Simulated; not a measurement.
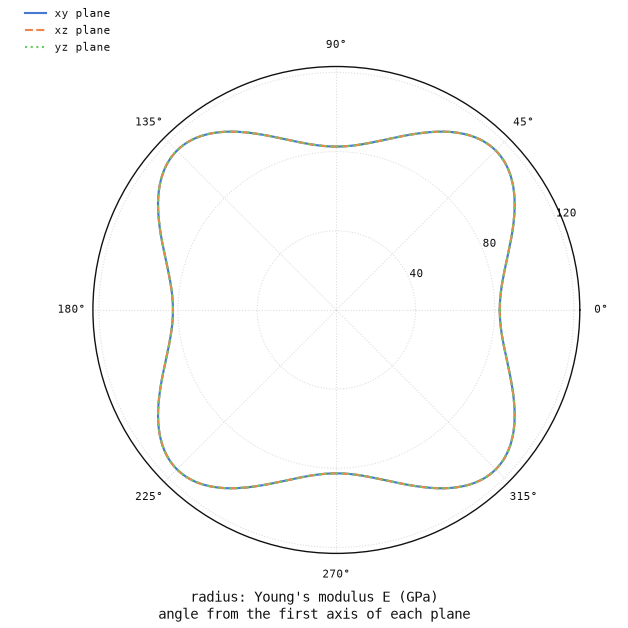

The picture above shows the Young's modulus as a function of direction in the xy, xz and yz planes.

Calculation: plane-wave DFT, no spin polarisation; elastic constants in Voigt order on the axes of the given cell. Level: LDA.

For which of these solids was it computed?
A. CuI, F-43m (No. 216), 27.9 Å³/atom
B. Si, Fd-3m (No. 227), 20.2 Å³/atom
C. GaAs, F-43m (No. 216), 22.6 Å³/atom

C, GaAs: E along x, y, z: 82.6, 82.6, 82.6 GPa. The others give: CuI, E along x, y, z: 31, 31, 31 GPa; Si, E along x, y, z: 122, 122, 122 GPa.

For CuI, limits of the calculation: cell stressed by over 3 GPa.

Run times: 3 timed runs behind this (LDA elastic-constant; inputs of 2 atoms) took 5.2 to 23 s of wall time each, on 2 threads of various Arm Neoverse and Intel Xeon processors. The hosts were shared, and the program was a development build.
